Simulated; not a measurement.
# Energy of In2O3 along a shift of atoms along one path

System: In2O3 (Cc, 10 atoms in the cell).
Method: DFT LDA, scalar-relativistic, plane waves, PAW, no spin polarisation.

The 5 runs differ only in the geometry, by a shift of atoms along one path in a fixed cell. The shift s is measured from run 3: O5 moves along the Cartesian direction (−0.87, 0.50, 0.00), and O6, O7, O8, O9 and O10 with it in fixed proportion. The structure derives from an entry of the Crystallography Open Database.

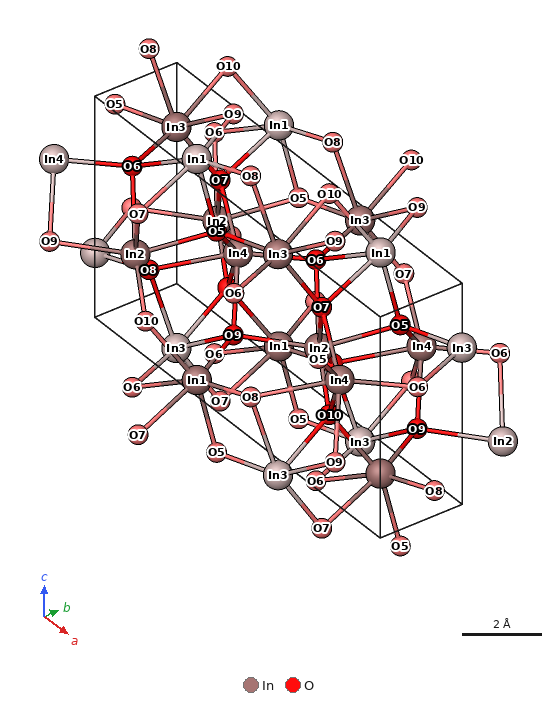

Figure 1. The structure of run 3 (ball-and-stick view of the cell 2 times as large as that of the calculation, set on its symmetry axes, seen slightly off an axis; neighbours outside the cell are drawn fainter; atoms are numbered from 1 in the order of the input). An atom can appear more than once, as a periodic image.

### Input of run 3
```yaml
crystal:
  lattice:
    - [2.7308926294, 1.5766815947, 4.7907162607]
    - [-2.7308926294, 1.5766815947, 4.7907162607]
    - [0.0, -3.1533631895, 4.7907162607]
  atoms:
    - { symbol: In, position: [0.3576778378, 0.3576778378, 0.3576778378] }
    - { symbol: In, position: [0.1423221622, 0.1423221622, 0.1423221622] }
    - { symbol: In, position: [0.6423221622, 0.6423221622, 0.6423221622] }
    - { symbol: In, position: [0.8576778378, 0.8576778378, 0.8576778378] }
    - { symbol: O, position: [0.5323193382, 0.9808940674, 0.2367865945] }
    - { symbol: O, position: [0.2367865945, 0.5719595548, 0.9412538508] }
    - { symbol: O, position: [0.9412538508, 0.2764268111, 0.5323193382] }
    - { symbol: O, position: [0.4412538508, 0.0719595548, 0.7367865945] }
    - { symbol: O, position: [0.7367865945, 0.4808940674, 0.0323193382] }
    - { symbol: O, position: [0.0323193382, 0.7764268111, 0.4412538508] }
basis:
  ecutwfc: 420
kpoints:
  mp_grid: { grid: [6, 6, 6] }
hamiltonian:
  xc: lda
scf:
  occupations: { method: gaussian, width: 0.05 }
output:
  forces: true
  stress: true
  eigenvalues: true
```

Command:
```bash
dft run input.yaml --threads 2 --pin off --max-ram 5120MiB --backend cpu --events-out ev --progress --plain --runs-dir out
```

Lattice vectors (Å) and fractional positions of run 3:
```
   2.730893    1.576682    4.790716
  -2.730893    1.576682    4.790716
   0.000000   -3.153363    4.790716
In  0.357678  0.357678  0.357678
In  0.142322  0.142322  0.142322
In  0.642322  0.642322  0.642322
In  0.857678  0.857678  0.857678
O   0.532319  0.980894  0.236787
O   0.236787  0.571960  0.941254
O   0.941254  0.276427  0.532319
O   0.441254  0.071960  0.736787
O   0.736787  0.480894  0.032319
O   0.032319  0.776427  0.441254
```

Run 2 differs from it as follows:
```diff
-    - { symbol: O, position: [0.5323193382, 0.9808940674, 0.2367865945] }
-    - { symbol: O, position: [0.2367865945, 0.5719595548, 0.9412538508] }
-    - { symbol: O, position: [0.9412538508, 0.2764268111, 0.5323193382] }
-    - { symbol: O, position: [0.4412538508, 0.0719595548, 0.7367865945] }
-    - { symbol: O, position: [0.7367865945, 0.4808940674, 0.0323193382] }
-    - { symbol: O, position: [0.0323193382, 0.7764268111, 0.4412538508] }
+    - { symbol: O, position: [0.5389260409, 0.9676806618, 0.2433932972] }
+    - { symbol: O, position: [0.2433932972, 0.5587461492, 0.9478605535] }
+    - { symbol: O, position: [0.9478605535, 0.2632134055, 0.5389260409] }
+    - { symbol: O, position: [0.4478605535, 0.0587461492, 0.7433932972] }
+    - { symbol: O, position: [0.7433932972, 0.4676806618, 0.0389260409] }
+    - { symbol: O, position: [0.0389260409, 0.7632134055, 0.4478605535] }
```

### Results, with one run withheld

```tsv
run	shift s of O5 (Å)	free energy per atom, from the lowest run given (meV)	pressure (GPa)	gap on the mesh (eV)	force along the path (eV/Å)
1	−0.3750	110.01	6.78	1.29	12.210
2	−0.0625	?	?	?	?
3	0.0000	0.00	1.66	1.29	−5.624
4	0.0625	44.74	3.78	1.29	−8.742
5	0.1875	198.27	10.72	1.29	−16.112
```

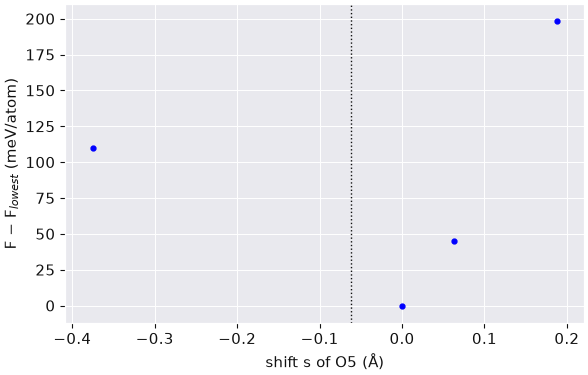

Figure 2. Free energy per atom of the runs given; the dotted line marks run 2.

Estimate the energy of run 2 from the others.

A quadratic polynomial in the coordinate, fitted to the 4 runs given, misses them by at most 1.55 meV per atom. With x = s + 0.0312, it reads F = −17.85 + 458.21 x + 2415 x² (meV per atom). At run 2 it gives −29.83 meV per atom, and the run itself gives −26.07. The slope of the fit gives a force −dF/ds of −3.070 eV/Å along the path (summed over the atoms that move), and the printed forces give −2.749 eV/Å. The fit has its minimum at s = −0.1261 Å. The fit misses that run by 3.76 meV per atom.

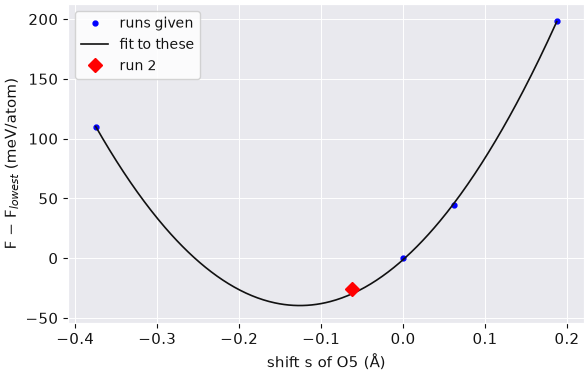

Figure 3. The fit and the withheld run.

### Output, shortened to warnings, some set-up lines, iterations and results (run 2)
```
Basis set: ecut = 420 eV, 2417 PW (Γ)
Symmetry: 2 space group operations
k-points: 68 of 216 (time reversal used)
Initial density: superposition of atomic densities (neutral atoms: chi_scale 0, normalization atom), corrected by the library's trained network
[...]
SCF iter   1: F=—  HF=-25161.403191 eV  |F-HF|=—  |Δ(HF+E_count)|=         —  Δρ=1.98e-2  dr2=4.07e-1  ethr=1.77e-3  ⟨swp⟩=6.3  Hψ=15348  notcnv=0  defer=24
SCF iter   2: F=—  HF=-25161.289422 eV  |F-HF|=—  |Δ(HF+E_count)|=   1.14e-1  Δρ=5.34e-3  dr2=1.55e-2  ethr=4.63e-4  ⟨swp⟩=2.1  Hψ=5725  notcnv=0  defer=337
SCF iter   3: F=—  HF=-25161.284130 eV  |F-HF|=—  |Δ(HF+E_count)|=   5.29e-3  Δρ=2.14e-3  dr2=3.51e-3  ethr=1.76e-5  ⟨swp⟩=2.3  Hψ=6392  notcnv=0  defer=201
SCF iter   4: F=—  HF=-25161.282954 eV  |F-HF|=—  |Δ(HF+E_count)|=   1.18e-3  Δρ=4.57e-4  dr2=1.73e-4  ethr=3.99e-6  ⟨swp⟩=2.0  Hψ=5888  notcnv=0  defer=201
SCF iter   5: F=—  HF=-25161.282932 eV  |F-HF|=—  |Δ(HF+E_count)|=   2.23e-5  Δρ=8.68e-5  dr2=8.32e-6  ethr=1.97e-7  ⟨swp⟩=1.6  Hψ=4553  notcnv=0  defer=201
SCF iter   6: F=—  HF=-25161.282933 eV  |F-HF|=—  |Δ(HF+E_count)|=   1.10e-6  Δρ=9.93e-5  dr2=1.06e-5  ethr=9.46e-9  ⟨swp⟩=2.0  Hψ=6323  notcnv=0  defer=201
SCF iter   7: F=—  HF=-25161.282931 eV  |F-HF|=—  |Δ(HF+E_count)|=   2.03e-6  Δρ=1.25e-5  dr2=1.93e-7  ethr=9.46e-9  ⟨swp⟩=2.0  Hψ=5589  notcnv=0  defer=201
SCF iter   8: F=-25161.282931 eV  HF=-25161.282931 eV  |F-HF|=7.17e-10  |Δ(HF+E_count)|=   1.78e-8  Δρ=1.78e-6  dr2=4.44e-9  ethr=1.14e-10  ⟨swp⟩=9.3  Hψ=12989  notcnv=0
SCF 1 converged in 8 iterations: F = -25161.282931 eV  dr2 = 4.44e-9
SCF converged after 8 iterations
Free energy (F): -25161.282931 eV
Harris-Foulkes:  -25161.282931 eV  (|F-HF|=7.17e-10)
Internal energy: -25161.282931 eV  (E = F + TS)
E sigma→0 (E₀):  -25161.282931 eV
Fermi energy:    9.536789 eV
--- Per-component energies (eV) ---
  E_band       = 35.029031
  E_kinetic    = 2033.482390
  E_local      = -5808.932940  (includes V_loc(G=0)·N_el)
  E_nonlocal   = 1797.791336
  E_hartree    = 2220.894485
  E_xc         = -1283.649787
  E_vxc        = -958.323128  (∫ρ·V_xc dr)
  E_paw        = -16968.959629  (= ΣΔE_a)
  E_vpaw       = -1470.791355  (= ΣTr[D̂ρ^β])
  E_aug_tail   = 0.014847  (compensation charges beyond the density's cutoff)
  E_ewald      = -7153.643307
  E_core_change = 1.719675  (= ΣΔE_core)
  E_smearing   = -0.000000  (= −TS)
  E_closure    = 0.000000  (closes the sum)
  Σ components = -25161.282931   (vs F -25161.282931, Δ=0.00e0)
--- Forces (eV/Å), atoms counted from 1 ---
  atom   1  In    -0.60716082     0.35732450    -0.02309511
  atom   2  In    -0.53760379     0.40917425     0.02088977
  atom   3  In    -0.62315719     0.26099142     0.02088977
  atom   4  In    -0.61303250     0.34715444    -0.02309511
  atom   5  O      0.36301763    -0.19421993     0.08793659
  atom   6  O      0.44626878    -0.16419446     0.15071194
  atom   7  O      0.45969052    -0.19292595    -0.23644390
  atom   8  O      0.36533096    -0.30438287     0.15071194
  atom   9  O      0.34970821    -0.21727252     0.08793659
  atom  10  O      0.39692403    -0.30164069    -0.23644390
  max |Σ_I F_I| component: 1.42e-5 eV/Å
--- Stress (GPa, compression-positive) ---
        0.507387      -0.151837       0.067257
       -0.151837       0.332061      -0.038831
        0.067257      -0.038831       0.389659
  P = ⅓ Tr σ = 0.4097 GPa (4.097 kbar)
```

Timing: 5 timed runs behind this (LDA single point; inputs of 10 atoms) took 39 to 41 s of wall time each (median 41 s), on 2 threads of Intel Xeon at 2.5 GHz (Skylake/Cascade Lake). The hosts were shared, so the times are rough. The program was a development build.
